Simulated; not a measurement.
System: MnCO$_{3}$.

Space group R-3c; the calculation finds a residual pressure of about 7 GPa at this fixed cell; spin-polarised. Net moment 10.0 μB in the 10-atom cell of the calculation; other magnetic orders weren't tried. Effective Hubbard U: 3.9 eV on Mn d. Another magnetic order may lie lower.

The calculation's input:

```
crystal:
  lattice:
    - [-2.3865, 4.1335392522, 0.0]
    - [-4.773, 0.0, 0.0]
    - [-2.3865, 1.3778464174, 5.214]
  atoms:
    - { symbol: Mn, position: [0.0, 0.0, 0.0], spin: 4.0 }
    - { symbol: Mn, position: [0.5, 0.5, 0.5], spin: 4.0 }
    - { symbol: C, position: [0.75, 0.75, 0.75] }
    - { symbol: C, position: [0.25, 0.25, 0.25] }
    - { symbol: O, position: [0.75, 0.4805, 0.75] }
    - { symbol: O, position: [0.0195, 0.75, 0.75] }
    - { symbol: O, position: [0.4805, 0.0195, 0.75] }
    - { symbol: O, position: [0.25, 0.5195, 0.25] }
    - { symbol: O, position: [0.9805, 0.25, 0.25] }
    - { symbol: O, position: [0.5195, 0.9805, 0.25] }
magnetization:
  spin_polarized: true
basis:
  ecutwfc: 500
  fft_grid_basis: typed
kpoints:
  mp_grid: { grid: [6, 6, 6] }
hamiltonian:
  xc: pbe
  hubbard: { sites: [{ species: Mn, l: d, u_eff: 3.9 }] }
  pseudopotentials: { kind: paw }
scf:
  occupations: { method: gaussian, width: 0.05 }
output:
  forces: true
  stress: true
  eigenvalues: true
  bader: true
  write_density: true
  volumetric_format: npy
  populations: true
  elf: true
```

Command:

```sh
dft run input.yaml --threads 2 --pin off --max-ram 4096MiB --backend cpu --events-out ev --progress --plain --runs-dir out
```

The picture shows the conventional cell (a = 4.77 Å, b = 4.77 Å, c = 15.64 Å, α = 90.00°, β = 90.00°, γ = 120.00°).

Level of theory: DFT PBE+U, scalar-relativistic, plane waves, PAW.

How does the converged density differ from a superposition of free atoms?

Answer. C–O (1.29 Å): Δρ is +0.6 e/Å³ at the midpoint, where it peaks: bond charge of a polar bond.
- Mn–O (2.19 Å): Δρ is +0.013 e/Å³ at the midpoint (close to a masked core, so read it with care).
- Over the whole cell, outside the masked cores, the largest gain lies in the shortest C–O contact, between the masked cores, and the largest loss lies at the edge of the masked core of C.
- The rearranged charge, half the integral of |Δρ|, is about 0.26 e an atom.
- Bader charges: Mn +1.58, C +2.23 and O −1.27 e.

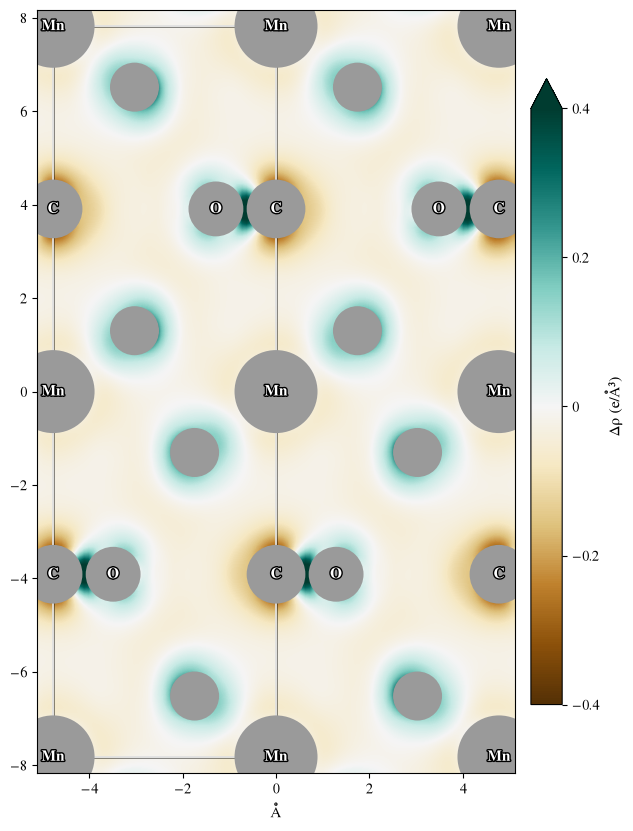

Computed deformation density: a map on the (100) plane of the conventional cell, with grey discs over the atomic cores.

Cores are masked to 0.9 Å (Mn), 0.6 Å (C) and 0.6 Å (O).

In a PAW calculation such maps are meaningful between the atoms, not at the nuclei.

The SCF state may not be the lowest one: other magnetic or orbital orders weren't excluded.

Run time: 2.8 min on 2 threads of AMD EPYC (Zen 3) (shared host), peak memory 0.77 GiB.
